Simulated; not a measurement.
**NaAl8Ga8N16: geometry relaxation (part 1 of 3)**

System: NaAl8Ga8N16 (defect cell, 33 atoms in the cell).
Method: DFT PBE, scalar-relativistic, plane waves, PAW, spin-polarised.

The structure derives from a Materials Project entry. It belongs to a series of runs on one base structure; here: Na interstitial, charge +0, atoms relaxed at the host's cell.

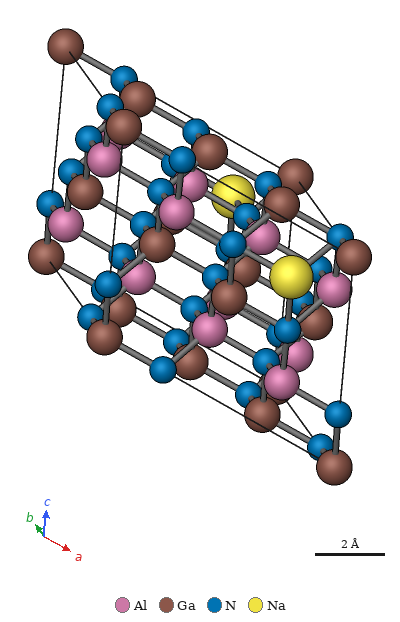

**Figure 1.** The input geometry (ball-and-stick view of the cell of the calculation, seen slightly off an axis). An atom can appear more than once, as a periodic image.

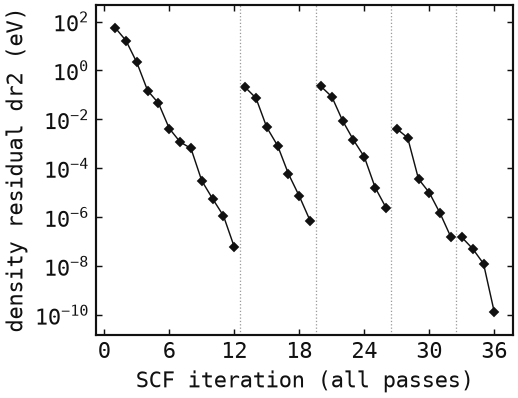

**Figure 2.** Convergence of the self-consistent field: density residual dr2 against the SCF iteration. The dotted lines part the SCF passes of the relaxation: geometry steps, rejected trials and re-solves on a re-selected basis. The 5 passes take 4 to 12 iterations each, 36 in all.

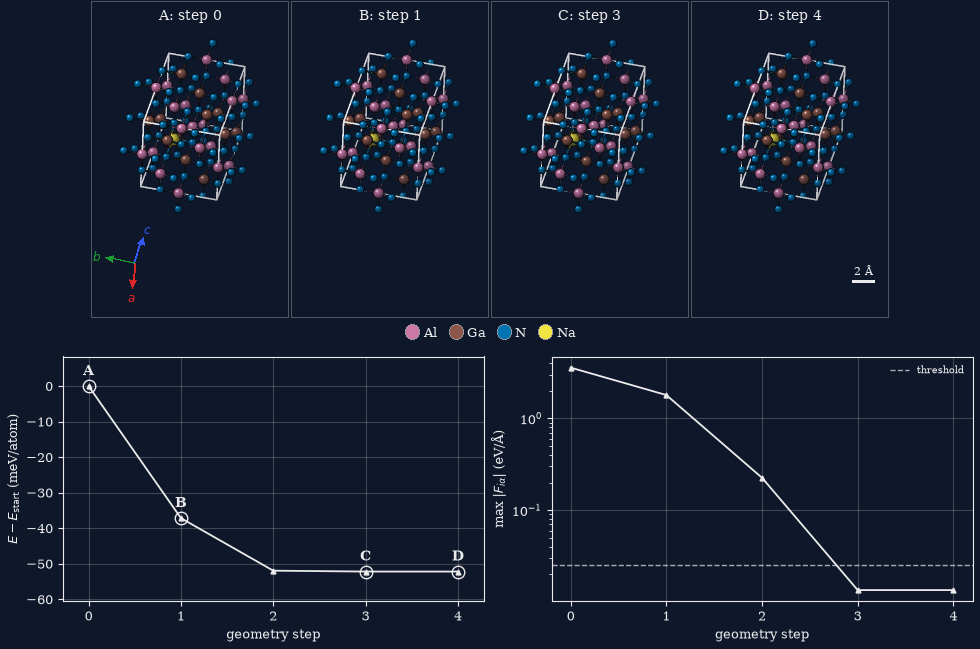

**Figure 3.** Frames of the relaxation (ball-and-stick view of the cell of the calculation (origin shifted), with bonded neighbours outside it, seen at an oblique angle) above the curves, on which the letters mark them (the first geometry is step 0 here and step 1 in the log).

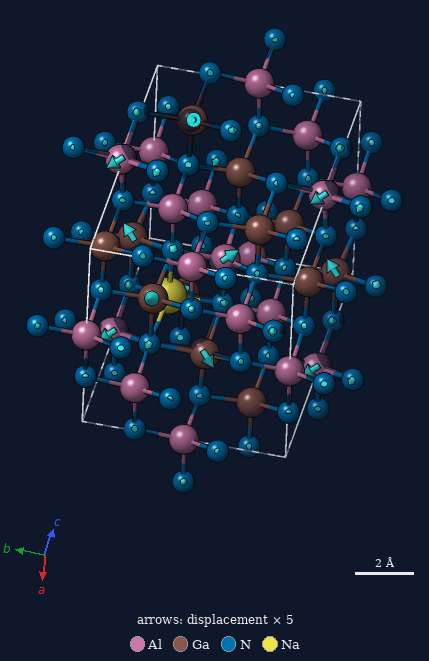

**Figure 4.** Start (faint) and end (solid) with the displacements as teal arrows, magnified 5 times (ball-and-stick view of the cell of the calculation (origin shifted), with bonded neighbours outside it, seen at an oblique angle). The largest moves, 0.15 Å, are those of Al5, Al6, Ga9, Ga10, Ga12 and Ga13. By element the largest moves are Al 0.15 Å, Ga 0.15 Å, N 0.07 Å. Na stays in place. The cell doesn't change. Among the contacts that change: Ga10–N21 1.968 → 2.090 Å, Al5–N20 1.908 → 1.994 Å, N20–Na33 1.968 → 2.033 Å, Al5–N26 1.908 → 1.858 Å. Among the angles that change: N26–Al5–N29 112.3° → 119.3°, N23–Ga12–N27 110.6° → 117.3°, N20–Ga12–N30 110.6° → 106.8°. The energy falls by 52.2 meV per atom in 4 geometry steps. The largest force component goes from 3.6 to 0.013 eV/Å. (Atoms are counted from 1 in the order of the input.)

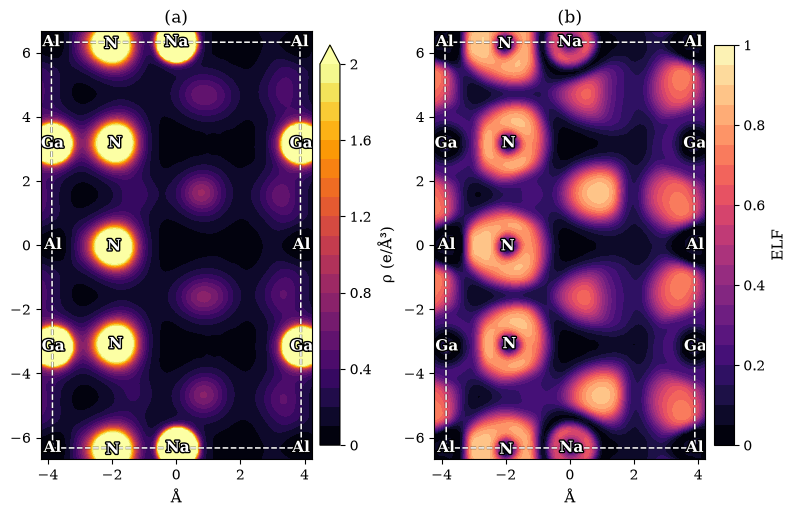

**Figure 5.** (a) valence charge density (pseudo); (b) ELF on the (011) plane of the calculation cell. Al–N (1.87 Å): ρ is about 0.72 e/Å³ halfway; the ELF is about 0.90 at the midpoint. Na–N (2.03 Å): ρ is about 0.4 e/Å³ halfway; the ELF is about 0.15 at the midpoint (no shared pair; the contact is polar). Al–N (1.87 Å): the density is about 0.72 e/Å³ at the midpoint; the ELF is about 0.90 at the midpoint. Away from the nuclei the density in this plane falls to 0.02 e/Å³ at its lowest. The strong features right at Na lie inside the PAW spheres (semicore, d or f shells) and say nothing about bonding. The fields are those of the smooth PAW valence density.

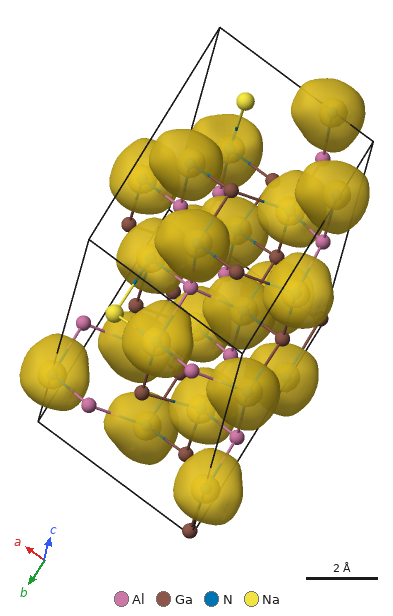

**Figure 6.** Isosurface of the electron localisation function at 0.65 (yellow), seen at an oblique angle. Only the valence region is drawn (cores and ρ < 0.01 e/Å³ removed). Sticks mark near contacts. The outline is the calculation cell. Values along some short contacts: Al–N (1.86 Å): the ELF peaks at about 0.90 between the atoms (a shared but strongly polarised pair). Ga–N (1.92 Å): the ELF is about 0.50 at the midpoint.

These pictures come from the run below.

Input
```yaml
crystal:
  lattice:
    - [-6.3365469572, 0.0, -4.4631407452]
    - [6.3365469572, 0.0, -4.4631407452]
    - [0.0, -6.3365469572, 4.4631407452]
  atoms:
    - { symbol: Al, position: [1.0, 0.75, 0.25] }
    - { symbol: Al, position: [0.25, 0.0, 0.75] }
    - { symbol: Al, position: [0.25, 0.5, 0.25] }
    - { symbol: Al, position: [0.75, 0.0, 0.25] }
    - { symbol: Al, position: [1.0, 0.25, 0.75], spin: 0.091 }
    - { symbol: Al, position: [0.5, 0.75, 0.75], spin: 0.091 }
    - { symbol: Al, position: [0.5, 0.25, 0.25] }
    - { symbol: Al, position: [0.75, 0.5, 0.75] }
    - { symbol: Ga, position: [0.75, 0.75, 0.5], spin: 0.091 }
    - { symbol: Ga, position: [0.0, 0.0, 0.0], spin: 0.091 }
    - { symbol: Ga, position: [0.0, 0.5, 0.5] }
    - { symbol: Ga, position: [0.5, 0.0, 0.5], spin: 0.091 }
    - { symbol: Ga, position: [0.75, 0.25, 0.0], spin: 0.091 }
    - { symbol: Ga, position: [0.25, 0.75, 0.0] }
    - { symbol: Ga, position: [0.25, 0.25, 0.5] }
    - { symbol: Ga, position: [0.5, 0.5, 0.0] }
    - { symbol: "N", position: [0.0058625417, 0.7558625417, 0.5] }
    - { symbol: "N", position: [0.2558625417, 0.0058625417, 0.0] }
    - { symbol: "N", position: [0.2558625417, 0.5058625417, 0.5] }
    - { symbol: "N", position: [0.7558625417, 0.0058625417, 0.5], spin: 0.091 }
    - { symbol: "N", position: [0.0058625417, 0.2558625417, 0.0], spin: 0.091 }
    - { symbol: "N", position: [0.5058625417, 0.7558625417, 0.0] }
    - { symbol: "N", position: [0.5058625417, 0.2558625417, 0.5] }
    - { symbol: "N", position: [0.7558625417, 0.5058625417, 0.0] }
    - { symbol: "N", position: [0.9941374583, 0.9941374583, 0.25] }
    - { symbol: "N", position: [0.2441374583, 0.2441374583, 0.75] }
    - { symbol: "N", position: [0.2441374583, 0.7441374583, 0.25] }
    - { symbol: "N", position: [0.7441374583, 0.2441374583, 0.25] }
    - { symbol: "N", position: [0.9941374583, 0.4941374583, 0.75] }
    - { symbol: "N", position: [0.4941374583, 0.9941374583, 0.75], spin: 0.091 }
    - { symbol: "N", position: [0.4941374583, 0.4941374583, 0.25] }
    - { symbol: "N", position: [0.7441374583, 0.7441374583, 0.75], spin: 0.091 }
    - { symbol: Na, position: [0.75, 0.0, 0.75], spin: 0.091 }
  host:
    lattice:
      - [3.1682734786, 0.0, 0.0]
      - [0.0, 3.1682734786, 0.0]
      - [0.0, 0.0, 4.4631407452]
    atoms:
      - { symbol: Al, position: [0.5, 0.5, 0.5] }
      - { symbol: Ga, position: [0.0, 0.0, 0.0] }
      - { symbol: "N", position: [0.5, 0.0, 0.7382749166] }
      - { symbol: "N", position: [0.0, 0.5, 0.2617250834] }
basis:
  ecutwfc: 420
  xc_grid: 2
kpoints:
  mp_grid: { grid: [2, 2, 2], shift: [0.5, 0.5, 0.5] }
hamiltonian:
  xc: pbe
scf:
  occupations: { method: gaussian, width: 0.01 }
output:
  forces: true
  stress: false
  eigenvalues: true
  populations: true
  charged_corrections:
    defect_position: [0.75, 0.0, 0.75]
    epsilon: [[9.6244, 0.0, 0.0], [0.0, 9.6244, 0.0], [0.0, 0.0, 9.6691]]
  write_density: true
  write_potential: true
  elf: true
  volumetric_format: npy
magnetization:
  spin_polarized: true
relax:
  adjacent_minimum: "off"
  f_tol: 0.025
  max_steps: 45
```

Command:
```bash
dft run input.yaml --threads 4 --pin off --max-ram 10240MiB --backend cpu --events-out ev --progress --plain --runs-dir out
```

What the program printed
```
Engine: dft, aarch64-unknown-linux-gnu
Pseudopotentials: kind: paw
Pseudopotential: Al, paw, valence charge 3, recommended cutoff 420 eV (normal), Al.paw
Pseudopotential: Ga, paw, valence charge 13, recommended cutoff 420 eV (normal), Ga.paw
Pseudopotential: N, paw, valence charge 5, recommended cutoff 420 eV (normal), N.paw
Pseudopotential: Na, paw, valence charge 9, recommended cutoff 420 eV (normal), Na.paw
Functional definition: PBE
  parameter kappa = 0.804
  parameter beta = 0.06672455060314922
  exchange = pbe_x(kappa = kappa, mu = beta*pi^2/3)
  correlation = pbe_c(beta = beta)
Crystal: 33 atoms, lattice volume = 358.407 Å³
Basis set: ecut = 420 eV, 6979 PW (Γ), exchange–correlation on 108×108×108 points (8 copies of the dense FFT grid, shifted against one another)
Bands: 143, of which v1, the nominal top of the filled ones, is band 109 counted from 1 (108 counted from 0)
Symmetry: 8 space group operations
Space group: I-42m (ITA 121), of the structure as read, at distance tolerance 7.1e-5 Å
Magnetic group: BNS 121.327 (UNI 987), of the structure as read, at distance tolerance 7.1e-5 Å
k-points: 3 of 8 (time reversal used)
Non-local potential: Al, projectors of the file, l = 0: 2, l = 1: 2, l = 2: 1
Non-local potential: Ga, projectors of the file, l = 0: 2, l = 1: 2, l = 2: 3, l = 3: 1
Non-local potential: N, projectors of the file, l = 0: 2, l = 1: 2, l = 2: 1
Non-local potential: Na, projectors of the file, l = 0: 3, l = 1: 2, l = 2: 1
PAW form: soft (Blöchl's): semilocal exchange-correlation on the pseudo side does not see the compensation charge
PAW one-centre angular grid: Al, 110 points (default); XC on 64 Gauss nodes
PAW one-centre angular grid: Ga, 590 points (default); XC on 64 Gauss nodes
PAW one-centre angular grid: N, 110 points (default); XC on 64 Gauss nodes
PAW one-centre angular grid: Na, 110 points (default); XC on 64 Gauss nodes
Initial density: superposition of atomic densities (chi_scale 0.1, normalization cell, long waves kept (reshape's long-wave potential 0.14 eV rms))
Starting moments: Σ|m| = 1.001 μB on 11 of 33 sites
Initial wavefunctions: pseudopotential atomic-orbital guess
Functional: x = pbe(κ = 0.804, μ = 0.2195149727645171), c = pbe(β = 0.06672455060314922)
SCF iter   1: F=—  HF=-42231.721263 eV  |F-HF|=—  |Δ(HF+E_count)|=         —  Δρ=6.10e-2 (↑5.74e-2 ↓6.10e-2)  dr2=5.63e1  dr2_m=9.80e-2  M=0.500 μB ∫|m|=0.510 μB  β_m=0.30  ethr=3.10e-3  ⟨swp⟩=5.3  Hψ=3221  notcnv=0  defer=71
preconditioner: auto → Resta (q_TF=auto, 2.509 Å⁻¹)  ε∞=4.0  [insulator: Δε(μ)=0.047 eV  Ē_g=16.422 eV  σ=0.010 eV  W_gap=0.57  n_scr=86 (ndim 8)  ℏωp=28.4 eV  f_vac=0.000  D(μ)=37.92/eV (n_scr^D=530)  ε∞_Penn≈4.0]
spin=Collinear: Resta preconditioning applied to the charge; magnetization (m = ρ↑ − ρ↓) channel mixes plain (no charge-response kernel on spin).
SCF iter   2: F=—  HF=-42219.715870 eV  |F-HF|=—  |Δ(HF+E_count)|=    1.20e1  Δρ=3.38e-2 (↑3.09e-2 ↓3.38e-2)  dr2=1.67e1  dr2_m=4.93e-2  M=0.500 μB ∫|m|=0.511 μB  β_m=0.30  ethr=3.10e-3  ⟨swp⟩=3.0  Hψ=1667  notcnv=0  defer=176
SCF iter   3: F=—  HF=-42215.383105 eV  |F-HF|=—  |Δ(HF+E_count)|=    4.33e0  Δρ=1.63e-2 (↑1.56e-2 ↓1.63e-2)  dr2=2.13e0  dr2_m=2.55e-2  M=0.500 μB ∫|m|=0.505 μB  β_m=0.30  ethr=3.10e-3  ⟨swp⟩=3.0  Hψ=1388  notcnv=0  defer=176
SCF iter   4: F=—  HF=-42214.939315 eV  |F-HF|=—  |Δ(HF+E_count)|=   4.44e-1  Δρ=3.76e-3 (↑3.56e-3 ↓3.76e-3)  dr2=1.50e-1  dr2_m=1.34e-2  M=0.500 μB ∫|m|=0.508 μB  β_m=0.30  ethr=9.80e-4  ⟨swp⟩=3.0  Hψ=1208  notcnv=0  defer=164
SCF iter   5: F=—  HF=-42214.947286 eV  |F-HF|=—  |Δ(HF+E_count)|=   7.97e-3  Δρ=2.86e-3 (↑2.86e-3 ↓2.26e-3)  dr2=4.59e-2  dr2_m=7.16e-3  M=0.500 μB ∫|m|=0.513 μB  β_m=0.30  ethr=6.92e-5  ⟨swp⟩=2.0  Hψ=1028  notcnv=0  defer=164
SCF iter   6: F=—  HF=-42214.961708 eV  |F-HF|=—  |Δ(HF+E_count)|=   1.44e-2  Δρ=1.37e-3 (↑1.10e-3 ↓1.37e-3)  dr2=4.22e-3  dr2_m=3.72e-3  M=0.500 μB ∫|m|=0.517 μB  β_m=0.30  ethr=2.12e-5  ⟨swp⟩=3.0  Hψ=1428  notcnv=0  defer=164
SCF iter   7: F=—  HF=-42214.962541 eV  |F-HF|=—  |Δ(HF+E_count)|=   8.33e-4  Δρ=9.42e-4 (↑9.42e-4 ↓8.26e-4)  dr2=1.19e-3  dr2_m=2.05e-3  M=0.500 μB ∫|m|=0.522 μB  β_m=0.30  ethr=1.95e-6  ⟨swp⟩=2.0  Hψ=1552  notcnv=0  defer=164
Mixer restart at iter 7: flushing history
spin-set hold released at iteration 7 (site moments contracting): the magnetisation degrees of freedom join the quasi-Newton model from the next iteration; the mixer history was flushed
SCF iter   8: F=—  HF=-42214.963371 eV  |F-HF|=—  |Δ(HF+E_count)|=   8.30e-4  Δρ=6.97e-4 (↑6.97e-4 ↓6.11e-4)  dr2=6.45e-4  dr2_m=1.13e-3  M=0.500 μB ∫|m|=0.527 μB  β_m=0.65  ethr=5.48e-7  ⟨swp⟩=2.0  Hψ=1191  notcnv=0  defer=164
SCF iter   9: F=—  HF=-42214.964872 eV  |F-HF|=—  |Δ(HF+E_count)|=   1.50e-3  Δρ=1.29e-4 (↑1.29e-4 ↓9.05e-5)  dr2=3.05e-5  dr2_m=3.22e-5  M=0.500 μB ∫|m|=0.547 μB  β_m=0.70  ethr=2.97e-7  ⟨swp⟩=2.3  Hψ=1392  notcnv=0  defer=164
SCF iter  10: F=—  HF=-42214.964936 eV  |F-HF|=—  |Δ(HF+E_count)|=   6.41e-5  Δρ=5.87e-5 (↑4.10e-5 ↓5.87e-5)  dr2=5.63e-6  dr2_m=7.24e-6  M=0.500 μB ∫|m|=0.551 μB  β_m=0.76  ethr=7.20e-9  ⟨swp⟩=21.5  Hψ=8757  notcnv=0
SCF iter  11: F=—  HF=-42214.964948 eV  |F-HF|=—  |Δ(HF+E_count)|=   1.16e-5  Δρ=2.12e-5 (↑2.12e-5 ↓1.55e-5)  dr2=1.13e-6  dr2_m=6.94e-7  M=0.500 μB ∫|m|=0.554 μB  β_m=0.73  ethr=2.60e-9  ⟨swp⟩=10.5  Hψ=6927  notcnv=0
SCF iter  12: F=-42214.964948 eV  HF=-42214.964948 eV  |F-HF|=2.73e-8  |Δ(HF+E_count)|=   1.15e-7  Δρ=4.71e-6 (↑4.71e-6 ↓2.88e-6)  dr2=5.98e-8  dr2_m=3.02e-8  M=0.500 μB ∫|m|=0.555 μB  ethr=5.19e-10  ⟨swp⟩=9.0  Hψ=5449  notcnv=0
SCF 1 converged in 12 iterations: F = -42214.964948 eV  dr2 = 5.98e-8
  greatest PAW one-centre occupation: 1.006 electrons in one spin orbital (limit 2), on the Na atom at site 32 (counted from 0), in its partial waves of l = 1
relax step   1: F+E_penalty+E_count = -42214.96494767 eV  Δ(F+E_penalty+E_count) = +0.000e0 eV  max|allowed force component| = 3.584e0 eV/Å  Δτ_max = 0.0000 Å  (12 SCF iters, dr2 threshold 1.56e-5 eV, accepted)
Initial density: handed on by an earlier stage of this run
Starting moments: Σ|m| = 1.001 μB on 11 of 33 sites; this step starts from the density that it was given
Initial wavefunctions: those handed on with the density
iter 1 solved again at ethr=9.39e-5 eV; its pass at ethr=3.10e-3 eV (dr2=2.04e-1 eV) is discarded
SCF iter   1: F=—  HF=-42216.241999 eV  |F-HF|=—  |Δ(HF+E_count)|=         —  Δρ=6.09e-3 (↑4.41e-3 ↓6.09e-3)  dr2=2.06e-1  dr2_m=3.60e-3  M=0.500 μB ∫|m|=0.555 μB  β_m=0.30  ethr=9.39e-5  ⟨swp⟩=1.3  Hψ=2690  notcnv=0  defer=168
preconditioner: auto → Resta (q_TF=auto, 2.509 Å⁻¹)  ε∞=4.2  [insulator: Δε(μ)=0.061 eV  Ē_g=16.081 eV  σ=0.010 eV  W_gap=1.00  n_scr=86 (ndim 8)  ℏωp=28.8 eV  f_vac=0.000  D(μ)=0.00/eV (n_scr^D=0)  ε∞_Penn≈4.2]
spin=Collinear: Resta preconditioning applied to the charge; magnetization (m = ρ↑ − ρ↓) channel mixes plain (no charge-response kernel on spin).
SCF iter   2: F=—  HF=-42216.206373 eV  |F-HF|=—  |Δ(HF+E_count)|=   3.56e-2  Δρ=4.00e-3 (↑2.75e-3 ↓4.00e-3)  dr2=7.42e-2  dr2_m=1.80e-3  M=0.500 μB ∫|m|=0.555 μB  β_m=0.51  ethr=9.39e-5  ⟨swp⟩=2.0  Hψ=747  notcnv=0  defer=168
SCF iter   3: F=—  HF=-42216.189856 eV  |F-HF|=—  |Δ(HF+E_count)|=   1.65e-2  Δρ=8.87e-4 (↑6.56e-4 ↓8.87e-4)  dr2=4.67e-3  dr2_m=1.19e-4  M=0.500 μB ∫|m|=0.553 μB  β_m=0.58  ethr=3.42e-5  ⟨swp⟩=3.0  Hψ=1393  notcnv=0  defer=168
SCF iter   4: F=—  HF=-42216.190290 eV  |F-HF|=—  |Δ(HF+E_count)|=   4.34e-4  Δρ=2.15e-4 (↑2.15e-4 ↓1.97e-4)  dr2=8.32e-4  dr2_m=6.85e-6  M=0.500 μB ∫|m|=0.552 μB  β_m=0.79  ethr=2.15e-6  ⟨swp⟩=2.0  Hψ=1394  notcnv=0  defer=168
SCF iter   5: F=—  HF=-42216.190335 eV  |F-HF|=—  |Δ(HF+E_count)|=   4.52e-5  Δρ=7.33e-5 (↑7.16e-5 ↓7.33e-5)  dr2=5.84e-5  dr2_m=3.30e-7  M=0.500 μB ∫|m|=0.550 μB  β_m=0.66  ethr=4.61e-8  ⟨swp⟩=17.0  Hψ=7642  notcnv=0
iter 6 did not close the SCF: its close was put off for a magnetic moment that had not settled (scf_convergence_deferred on its scf_iter line)
SCF iter   6: F=-42216.190278 eV  HF=-42216.190275 eV  |F-HF|=2.60e-6  |Δ(HF+E_count)|=   6.00e-5  Δρ=2.70e-5 (↑2.29e-5 ↓2.70e-5)  dr2=7.18e-6  dr2_m=2.20e-7  M=0.500 μB ∫|m|=0.550 μB  β_m=0.79  ethr=2.69e-8  ⟨swp⟩=12.0  Hψ=7346  notcnv=0
SCF iter   7: F=-42216.190280 eV  HF=-42216.190280 eV  |F-HF|=9.26e-8  |Δ(HF+E_count)|=   5.02e-6  Δρ=7.42e-6 (↑7.21e-6 ↓7.42e-6)  dr2=7.10e-7  dr2_m=1.46e-8  M=0.500 μB ∫|m|=0.550 μB  ethr=3.31e-9  ⟨swp⟩=7.2  Hψ=5470  notcnv=0
SCF 2 converged in 7 iterations: F = -42216.190280 eV  dr2 = 7.10e-7
[... from here on the iterations of each SCF are left out, up to the last one ...]
```

A run of the PBE relaxation behind this (33 atoms in its input) took 1.9 min of wall time on 4 threads of Arm Neoverse V1, with a peak memory of 1.2 GiB. The machine was shared, and the program was a development build.
